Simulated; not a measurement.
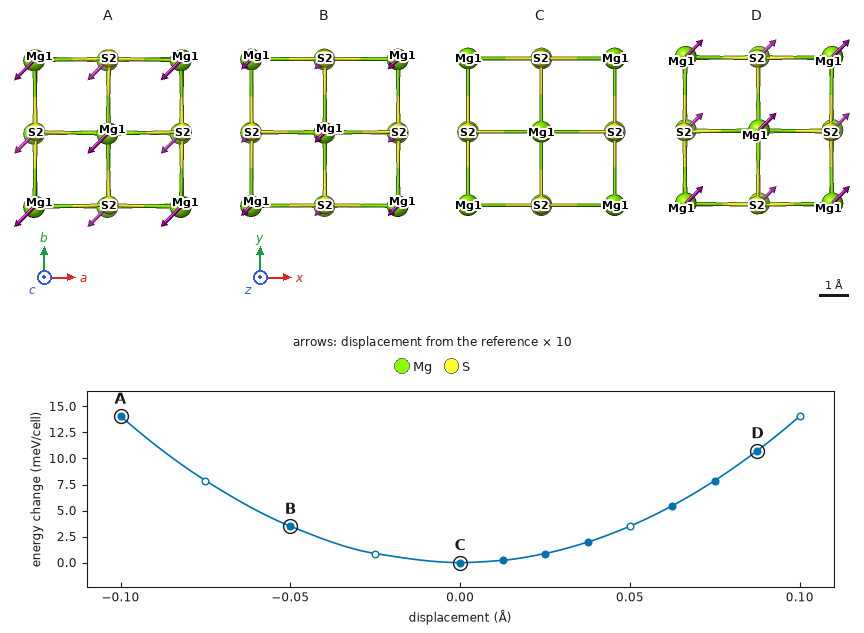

Energy scan for a crystal of MgS (Fm-3m), in which the whole Mg sublattice is shifted rigidly, along Cartesian [1 1 0], all else fixed. The lettered frames are marked on the plot. Hollow markers are points alike by symmetry, not computed again. The picture is a ball-and-stick view of the conventional cell (4 times the calculation's cell), seen along the c axis. Purple arrows: displacements from the reference. Lengths and directions refer to the drawn axes.

Level of theory: DFT PBE, scalar-relativistic, plane waves, PAW. Settings: plane-wave cutoff 420 eV; k-point mesh 8 × 8 × 8; occupations gaussian; smearing width 0.05 eV; no spin polarisation. Energies (free energies at the smearing named) are counted from the cell as listed in its source, which wasn't relaxed.

Describe the profile.

Answer. The lowest computed point lies at the displacement 0.00 Å (0.0 meV/cell). The end points stand at 14.1 meV/cell (−0.10 Å) and 14.1 meV/cell (0.10 Å). The curvature at zero is about 2.8 eV/Å² per cell. The well is symmetric. At the highest point the shortest interatomic distance is 2.53 Å, against 2.60 Å in the reference. The distortion takes the space group from Fm-3m to Imm2.

The computed points:

| displacement (Å) | energy change (meV/cell) |
| --- | --- |
| −0.1000 | 14.1 |
| −0.0750 | 7.9 |
| −0.0500 | 3.5 |
| −0.0250 | 0.9 |
| 0.0000 | 0.0 |
| 0.0125 | 0.2 |
| 0.0250 | 0.9 |
| 0.0375 | 2.0 |
| 0.0500 | 3.5 |
| 0.0625 | 5.5 |
| 0.0750 | 7.9 |
| 0.0875 | 10.7 |
| 0.1000 | 14.1 |

Points that are alike by symmetry were computed once.

Cost: 9 of the runs behind this (PBE single point; inputs of 2 atoms) took 1 to 6.6 s of wall time each (median 2.7 s), on one thread of Arm Neoverse V2 or virtual AMD Turin (Zen 5). Launch command: `dft run input.yaml --threads 1 --pin off --max-ram 2560MiB --backend cpu --events-out ev --progress --plain --runs-dir out`. The hosts were shared, and the program was a development build.
